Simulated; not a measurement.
CaPb3

Input file:

```
crystal:
  lattice:
    - [4.6032559007, 0.0, 0.0]
    - [0.0, 4.6032559007, 0.0]
    - [0.0, 0.0, 4.6032559007]
  atoms:
    - { symbol: Ca, position: [0.0, 0.0, 0.0] }
    - { symbol: Pb, position: [0.0, 0.5, 0.5] }
    - { symbol: Pb, position: [0.5, 0.0, 0.5] }
    - { symbol: Pb, position: [0.5, 0.5, 0.0] }
basis:
  ecutwfc: 420
kpoints:
  mp_grid: { grid: [10, 10, 10] }
hamiltonian:
  xc: pbesol
scf:
  occupations: { method: gaussian, width: 0.1 }
output:
  forces: true
  stress: true
  eigenvalues: true
  write_density: true
  write_potential: true
  elf: true
  volumetric_format: npy
relax:
  adjacent_minimum: "off"
  f_tol: 0.008
  max_steps: 50
  cell: { stress_tol: 0.08, p_target: 10.0 }
```

Launched as:

```sh
dft run input.yaml --threads 1 --pin off --max-ram 2560MiB --backend cpu --events-out ev --progress --plain --runs-dir out
```

Below, planes, directions and counts refer to the conventional cell (a = 4.61 Å, b = 4.61 Å, c = 4.61 Å, α = 90.00°, β = 90.00°, γ = 90.00°).

The fields are those of the run's last geometry, not of the input's.

Space group Pm-3m; computed pressure about 10 GPa in this cell.

Level of theory: DFT PBEsol, scalar-relativistic, plane waves, PAW.

What can the converged valence pseudo-density and electron localisation function tell about the bonding?

Answer. Ca–Pb (3.26 Å): the density is about 0.13 e/Å³ at the midpoint, with its minimum of 0.11 e/Å³ about 1.4 Å from Ca; the ELF is about 0.25 at the midpoint and 0.05 at its lowest between the atoms; no localised pair shows between them.

Does the calculation give a band gap?

Answer. It has no gap at the Fermi level at this level of theory.

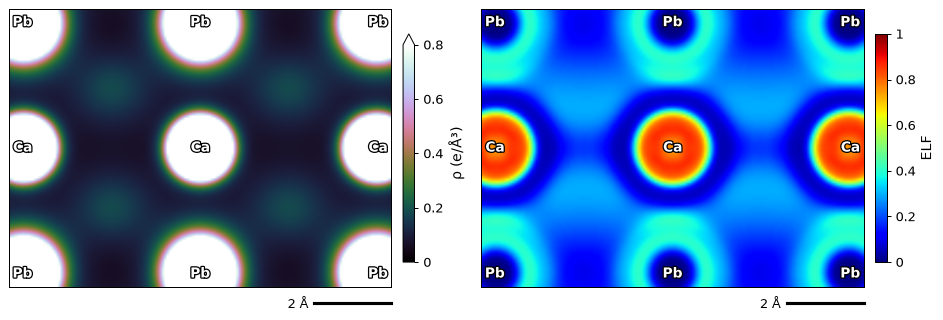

Computed valence pseudo-density and electron localisation function on the (101) plane of the conventional cell, in this order. 

The density is the valence pseudo-density of a PAW calculation; it isn't the true density close to the nuclei.

Run time: the run behind this (4 atoms in its input) needed 33 s of wall time on one thread of Intel Xeon Platinum 8488C (Sapphire Rapids), with a peak memory of 0.51 GiB. The host was shared with other jobs. The program was a development build.
